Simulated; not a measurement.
**A series of single points on PtSe₂**

System: PtSe₂ (Cm, 3 atoms in the cell).
Method: DFT PBEsol, scalar-relativistic, plane waves, PAW, no spin polarisation.

The 7 runs differ only in the geometry, by a shift of atoms along one path in a fixed cell. The shift s is measured from run 4: Se2 moves along the Cartesian direction (0.00, 1.00, 0.00), and Se3 with it in fixed proportion. The structure derives from an entry of the Crystallography Open Database.

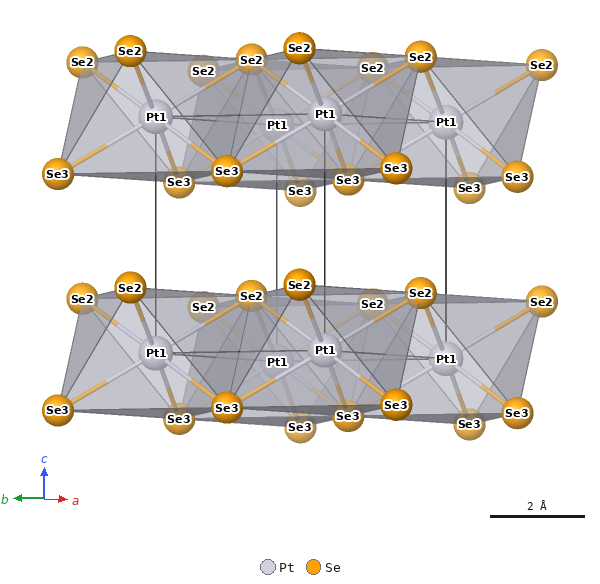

Figure 1. The structure of run 4 (polyhedral view of the cell of the calculation, seen at an oblique angle; polyhedra are completed across the faces of the cell; atoms are numbered from 1 in the order of the input). An atom can appear more than once, as a periodic image.

### Input of run 4
```yaml
crystal:
  lattice:
    - [3.7240006046, 0.0, 0.0]
    - [-1.8620003023, 3.2250791273, 0.0]
    - [0.0, 0.0, 5.062]
  atoms:
    - { symbol: Pt, position: [0.0, 0.0, 0.0] }
    - { symbol: Se, position: [0.3372092072, 0.6744184145, 0.25] }
    - { symbol: Se, position: [0.6705425406, 0.3410850811, 0.75] }
basis:
  ecutwfc: 420
kpoints:
  mp_grid: { grid: [12, 12, 10] }
hamiltonian:
  xc: pbesol
scf:
  occupations: { method: gaussian, width: 0.15 }
output:
  forces: true
  stress: true
  eigenvalues: true
```

Command:
```bash
dft run input.yaml --threads 1 --pin off --max-ram 2560MiB --backend cpu --events-out ev --progress --plain --runs-dir out
```

Run 5 differs from it as follows:
```diff
-    - { symbol: Se, position: [0.3372092072, 0.6744184145, 0.25] }
-    - { symbol: Se, position: [0.6705425406, 0.3410850811, 0.75] }
+    - { symbol: Se, position: [0.3391471442, 0.6782942884, 0.25] }
+    - { symbol: Se, position: [0.6724804775, 0.344960955, 0.75] }
```

### Results, with one run withheld

| run | shift s of Se2 (Å) | free energy per atom, from the lowest run given (meV) | pressure (GPa) | force along the path (eV/Å) |
| --- | --- | --- | --- | --- |
| 1 | −0.1250 | 25.98 | 2.77 | 1.587 |
| 2 | −0.0750 | 6.17 | 2.29 | 0.791 |
| 3 | −0.0125 | 0.00 | 2.14 | −0.197 |
| 4 | 0.0000 | 1.23 | 2.17 | −0.395 |
| 5 | 0.0125 | ? | ? | ? |
| 6 | 0.0375 | 9.88 | 2.38 | −0.989 |
| 7 | 0.0500 | 14.42 | 2.49 | −1.188 |

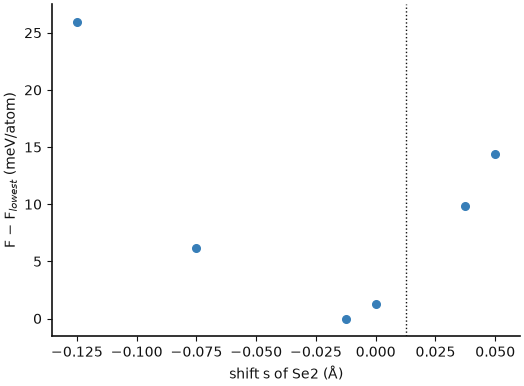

Figure 2. Free energy per atom of the runs given; the dotted line marks run 5.

Fit the runs given and predict run 5.

A cubic polynomial in the coordinate, fitted to the 6 runs given, misses them by at most 0.01 meV per atom. With x = s + 0.0208, it reads F = −0.37247 + 22.309 x + 2637.5 x² − 34.513 x³ (meV per atom). At run 5 it gives 3.29 meV per atom, and the run itself gives 3.29. The slope of the fit gives a force −dF/ds of −0.594 eV/Å along the path (summed over the atoms that move), and the printed forces give −0.593 eV/Å. The fit has its minimum at s = −0.0250 Å.

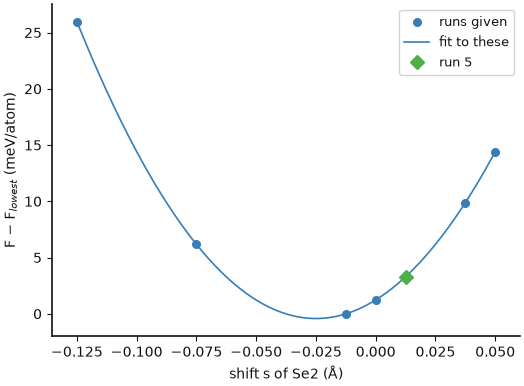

Figure 3. The fit and the withheld run.

### Output, shortened to warnings, some set-up lines, iterations and results (run 5)
```
Basis set: ecut = 420 eV, 1205 PW (Γ), exchange–correlation on 50×50×72 points (8 copies of the dense FFT grid, shifted against one another)
Symmetry: 2 space group operations
k-points: 398 of 1440 (time reversal used)
Initial density: superposition of atomic densities (neutral atoms: chi_scale 0, normalization atom), corrected by the library's trained network
[...]
SCF iter   1: F=—  HF=-23233.442846 eV  |F-HF|=—  |Δ(HF+E_count)|=         —  Δρ=3.33e-3  dr2=6.16e-3  ethr=1.77e-3  ⟨swp⟩=5.1  Hψ=45030  notcnv=0
SCF iter   2: F=—  HF=-23233.444737 eV  |F-HF|=—  |Δ(HF+E_count)|=   1.89e-3  Δρ=2.47e-3  dr2=4.48e-3  ethr=1.23e-5  ⟨swp⟩=2.0  Hψ=24696  notcnv=0
SCF iter   3: F=—  HF=-23233.442884 eV  |F-HF|=—  |Δ(HF+E_count)|=   1.85e-3  Δρ=3.18e-4  dr2=5.92e-5  ethr=8.96e-6  ⟨swp⟩=2.0  Hψ=21273  notcnv=0
SCF iter   4: F=—  HF=-23233.442884 eV  |F-HF|=—  |Δ(HF+E_count)|=   6.22e-7  Δρ=9.82e-5  dr2=1.43e-5  ethr=1.18e-7  ⟨swp⟩=2.0  Hψ=16107  notcnv=0
SCF iter   5: F=—  HF=-23233.442881 eV  |F-HF|=—  |Δ(HF+E_count)|=   2.55e-6  Δρ=1.76e-5  dr2=1.17e-7  ethr=2.86e-8  ⟨swp⟩=2.0  Hψ=15250  notcnv=0
SCF iter   6: F=-23233.442881 eV  HF=-23233.442881 eV  |F-HF|=5.41e-9  |Δ(HF+E_count)|=   9.82e-8  Δρ=3.56e-6  dr2=4.73e-9  ethr=2.00e-10  ⟨swp⟩=6.3  Hψ=48638  notcnv=0
SCF 1 converged in 6 iterations: F = -23233.442881 eV  dr2 = 4.73e-9
SCF converged after 6 iterations
Free energy (F): -23233.442881 eV
Harris-Foulkes:  -23233.442881 eV  (|F-HF|=5.41e-9)
Internal energy: -23233.435684 eV  (E = F + TS)
E sigma→0 (E₀):  -23233.439283 eV
Entropy (-TS):   -0.007198 eV (-2.399 meV/atom)
Fermi energy:    13.161887 eV
--- Per-component energies (eV) ---
  E_band       = -966.461900
  E_kinetic    = 875.741869
  E_local      = -6800.575453  (includes V_loc(G=0)·N_el)
  E_nonlocal   = -980.896441
  E_hartree    = 3148.716371
  E_xc         = -467.712667
  E_vxc        = -499.581052  (∫ρ·V_xc dr)
  E_paw        = -13053.572417  (= ΣΔE_a)
  E_vpaw       = 141.415329  (= ΣTr[D̂ρ^β])
  E_aug_tail   = -0.001002  (compensation charges beyond the density's cutoff)
  E_ewald      = -5957.439826
  E_core_change = 2.303882  (= ΣΔE_core)
  E_smearing   = -0.007198  (= −TS)
  E_closure    = 0.000000  (closes the sum)
  Σ components = -23233.442881   (vs F -23233.442881, Δ=0.00e0)
--- Forces (eV/Å), atoms counted from 1 ---
  atom   1  Pt     0.00000000     0.59279664     0.00079500
  atom   2  Se     0.00000000    -0.28605647     0.31997921
  atom   3  Se    -0.00000000    -0.30673602    -0.32077399
  max |Σ_I F_I| component: 4.16e-6 eV/Å
--- Stress (GPa, compression-positive) ---
        2.699289      -0.000000      -0.000000
       -0.000000       2.758660       0.071081
       -0.000000       0.071081       1.199686
  P = ⅓ Tr σ = 2.2192 GPa (22.192 kbar)
```

Notes: Spin–orbit coupling is left out, which matters for Pt.

Timing: 7 timed runs behind this (PBEsol single point; inputs of 3 atoms) took 24 to 25 s of wall time each (median 24 s), on one thread of Intel Xeon 6975P-C (Granite Rapids). The hosts were shared, so the times are rough. The program was a development build.
